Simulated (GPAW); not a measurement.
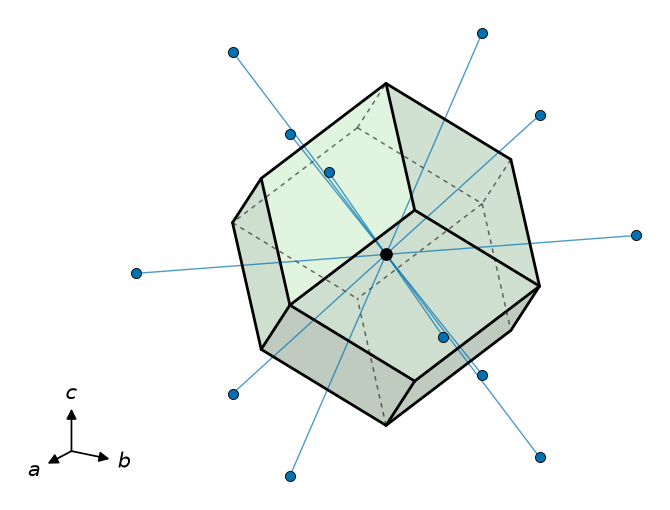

For ZrO, an entry of the Crystallography Open Database, as set up for an electronic-structure calculation: the Wigner–Seitz cell of the crystal's lattice, with lines to the lattice points that define its faces. Symmetry computed with spglib at a tolerance of 0.002 Å; standard conventional cell.

a = 4.620 Å, b = 4.620 Å, c = 4.620 Å, α = 90.00°, β = 90.00°, γ = 90.00°; lattice centring F.

**Which of Fedorov's five parallelohedra is it?**

A rhombic dodecahedron: 12 faces (12 with 4 edges), 24 edges, 14 vertices. Its volume is that of the primitive cell, 24.7 Å³.

**Which lattice vectors do the faces bisect?**

| example | length (Å) | faces | edges of each | area (Å²) |
| --- | --- | --- | --- | --- |
| 1/2 a + 1/2 b | 3.27 | 12 | 4 | 3.8 |

The PBE single point behind this (2 atoms in its input) took 16 s of wall time on one thread of Intel Xeon 6975P-C (Granite Rapids). The host was shared with other jobs.
